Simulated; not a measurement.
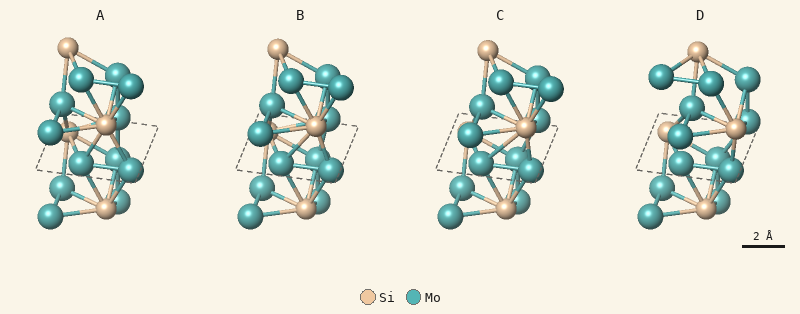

Frames of a one-coordinate scan of solid SiMo$_{3}$ (Pm-3n). The picture is a ball-and-stick view of the layers on both sides of the dashed plane, seen obliquely from above.

These are results of an electronic-structure code, DFT PBE, scalar-relativistic, plane waves, PAW, not measurements. Settings: plane-wave cutoff 420 eV; k-point mesh 8 × 8 × 4; occupations gaussian; smearing width 0.15 eV; no spin polarisation. Energies (free energies at the smearing named) are counted from the relaxed crystal.

> Which coordinate changes from frame to frame?

The crystal above a cut along the (1 0 0) plane of the conventional cell (between a plane of Mo/Si below and one of Mo above, 1.23 Å apart) is slid rigidly by fractions of an in-plane lattice vector 4.91 Å long (a generalised stacking fault). In the frames the slip is 0.00 (A), 0.10 (B), 0.20 (C), 0.30 (D). One cut stands in each cell, which starts 9.8 Å high; nothing is relaxed, and the dashed outline marks the cut. Their energies are 0 mJ/m², 782 mJ/m², 3635 mJ/m², 9963 mJ/m².

Cost: 4 of the runs behind this (PBE single point; inputs of 16 atoms) took 36 s to 2.5 min of wall time each, on 2 threads of virtual AMD Turin (Zen 5). The hosts were shared, so the times are rough. The program was a development build.
